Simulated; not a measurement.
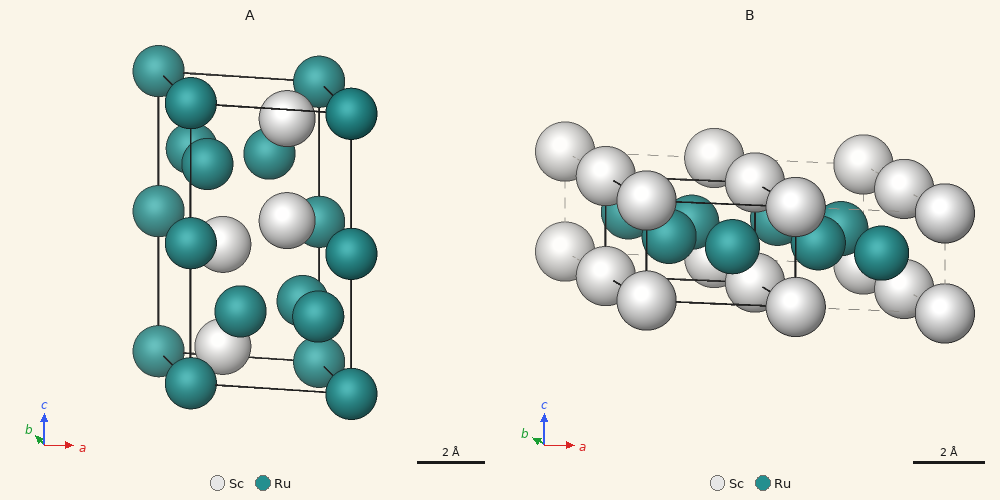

Two structures of ScRu₂, each relaxed to rest (conventional cells in solid outline, small ones repeated, not to one scale). Method: DFT PBE, scalar-relativistic, plane waves, PAW, without spin polarisation.

### Which structures are these?

A: 12 atoms a cell on a primitive hexagonal lattice, P6_3/mmc. B: AlB₂ type, P6/mmm.

### Compare their energies: which is lower?

A is lower, by 285 meV/atom at this level of theory (energies at zero smearing). Volumes: A 16.4, B 16.2 Å³/atom.

One or both may be structure types tried for this composition rather than known phases.

Cost: of two timed runs behind this (PBE cell relaxation), the shorter needed 35 s of wall time and the longer 7.1 min, on one thread of Intel Xeon 6975P-C (Granite Rapids). Shared hosts; development build.
